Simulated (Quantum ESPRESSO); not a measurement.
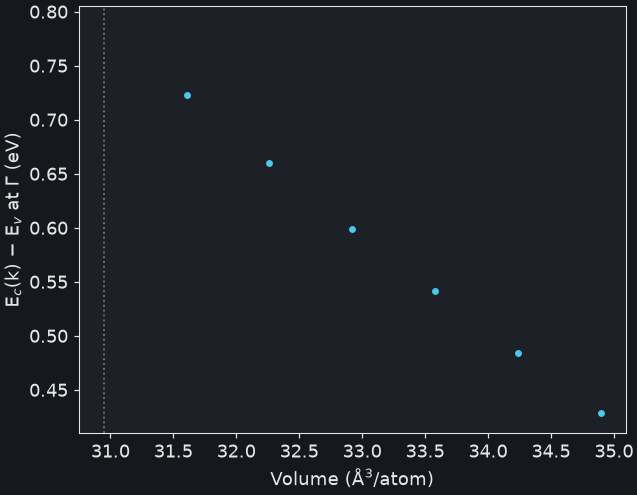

Lowest conduction level at Γ, counted from the valence-band top at Γ. One run is left out (dotted line).

System: zincblende CdTe, space group F-43m, 2 atoms in the primitive cell. The cell is scaled uniformly. Level of theory: LDA, GBRV 1.5 LDA, no spin polarisation, no spin-orbit coupling, 7×7×7 k mesh, 612 eV cutoff; code Quantum ESPRESSO.

```csv
volume,Γ (eV),pressure (GPa)
31.60 Å³/atom,0.72,2.5
32.26 Å³/atom,0.66,1.3
32.92 Å³/atom,0.60,0.3
33.58 Å³/atom,0.54,−0.6
34.24 Å³/atom,0.48,−1.4
34.90 Å³/atom,0.43,−2.1
```

**Fill in the row for 30.95 Å³/atom.**

A fit through the other points against the logarithm of the volume gives 0.78 eV at Γ (a straight line). The run itself gives 0.79 eV, within 0.01 eV of the estimate.

**What is the deformation potential dE/d ln V?**

A straight line against ln V has a slope of −3.0 eV at Γ.

Spin-orbit coupling is left out, which matters for Te. LDA, GGA and most meta-GGA functionals understate gaps.

Cost: 7 timed runs behind this (LDA single point; inputs of 2 atoms) needed 9 to 11 s of wall time each (median 10 s), on 2 MPI ranks of Arm Neoverse V2. Launch command: `OMP_NUM_THREADS=1 mpirun -n 2 pw.x -nk 2 -in pw.in > pw.out`. The hosts were shared with other jobs. Quantum ESPRESSO was version 7.5.
